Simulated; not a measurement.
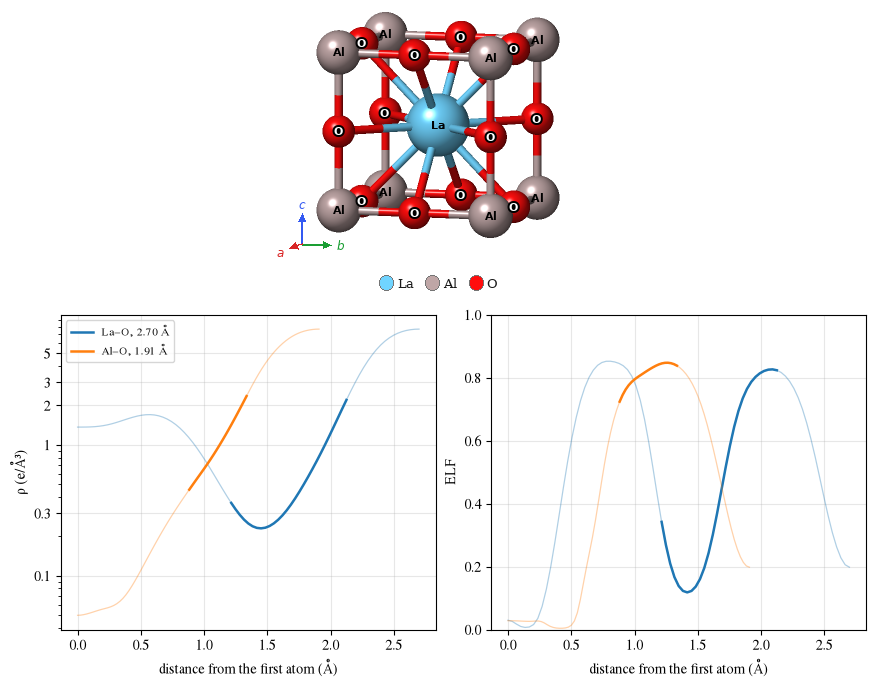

LaAlO3. Valence pseudo-density and electron localisation function along straight lines between neighbouring atoms. Thin, pale parts lie inside the atomic spheres. The structure is drawn too.

Space group Pm-3m.

Theory: the program Kohn-Sham DFT of a periodic cell, PBE, built-in PAW.

In a PAW calculation such maps are meaningful between the atoms, not at the nuclei.

> Compare the contacts.

La–O (2.70 Å): ρ is about 0.25 e/Å³ halfway; the ELF is about 0.15 at the midpoint; a largely ionic contact.
Al–O (1.91 Å): the density is about 0.57 e/Å³ at the midpoint; the ELF peaks at about 0.85 in the valence shell of O, 0.6 Å from its nucleus, and is about 0.80 at the midpoint.

The PBE single point behind this (5 atoms in its input) took 1.2 s of wall time on 2 threads of Arm Neoverse V1, with a peak memory of 0.33 GiB. The host was shared, so the time is rough. The program was a development build.
